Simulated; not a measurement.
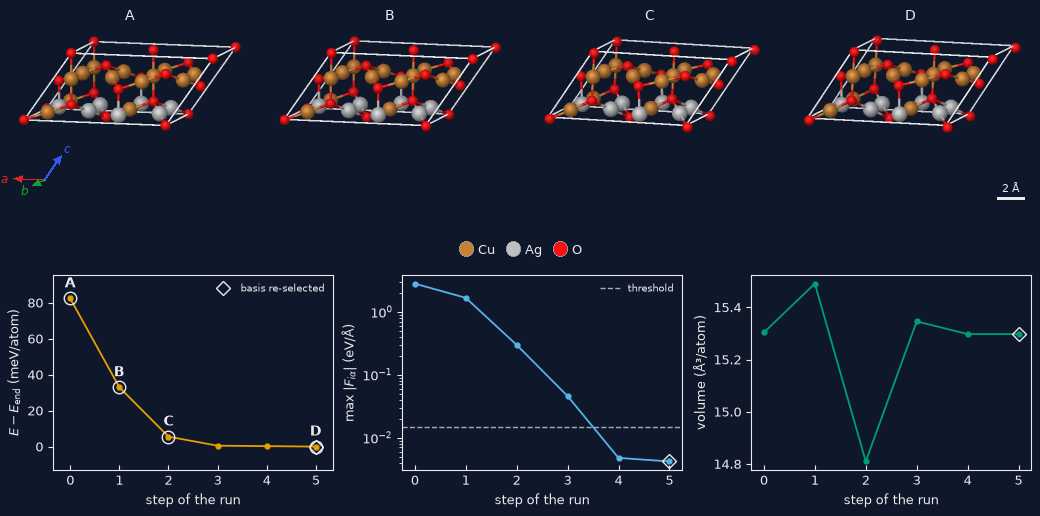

Frames of a relaxation of crystalline Cu₅Ag₃O₄ (set up in C2/m), marked on the history of the run. Style: ball-and-stick. Shown: the conventional cell (2 times the calculation's cell), from a free direction. Lengths and directions refer to the drawn axes.

Case: 3 of 8 Cu sites taken by Ag, cell and atoms relaxed.

Theory: DFT PBE+U, scalar-relativistic, plane waves, PAW. (plane-wave cutoff 420 eV; k-point mesh 8 × 8 × 8; occupations gaussian; smearing width 0.1 eV; U Cu 4.0 eV; no spin polarisation; cell and atoms relaxed; force threshold 0.015 eV/Å; at most 60 steps)

Q: Describe the path.

A: The energy falls by 82.4 meV per atom in 4 accepted moves (5 points after the start). The largest force component goes from 2.8 to 0.0042 eV/Å. The pressure goes from 1.94 to 0.00 GPa. At 1 point the geometry stayed and the basis and grid were re-selected for the new cell (energy shift of 0.3 meV per atom at most each time). The largest moves relative to the cell, 0.22 Å, are those of O atoms. Cu and Ag stay in place. The drawn cell changes at constant volume: a 11.051 → 10.794 Å (−2.3 %), b 6.380 → 6.343 Å (−0.6 %), c unchanged at 6.380 Å, β 125.3° → 122.8°. Some distances before and after: Ag–O 1.954 → 2.158 Å, Ag–O 1.954 → 2.081 Å, Cu–O 1.954 → 1.843 Å, Cu–O 1.954 → 1.887 Å. Among the angles between lasting bonds that change: Ag–O–Ag 109.5° → 99.3°, Cu–O–Cu 109.5° → 119.7°, Ag–O–Cu 109.5° → 103.9°. The space group stays C2/m (No. 12). Cost: 15 min on 2 threads of Oxide Virtual Turin-like Processor (Zen 5) (shared host), peak memory 3.3 GiB. Energy changes below include the shifts from bases selected anew. From step 0 to 1: O atoms move most (0.07 Å), volume +1.2 %, energy −49.4 meV per atom. From step 1 to 2: O atoms move most (0.13 Å), volume −4.4 %, energy −27.4 meV per atom. From step 2 to 5: O atoms move most (0.02 Å), volume +3.3 %, energy −5.6 meV per atom.

```
step  E − E(0), meV/atom  largest force component, eV/Å  pressure, GPa  volume, Å³/atom                      note
   0                0.00                         2.8059           1.94           15.304                          
   1              -49.40                         1.6692          -0.45           15.491                          
   2              -76.85                         0.2980           3.29           14.810                          
   3              -81.89                         0.0458          -0.28           15.346                          
   4              -82.13                         0.0048          -0.02           15.298                          
   5              -82.41                         0.0042           0.00           15.298  same geometry, new basis
```
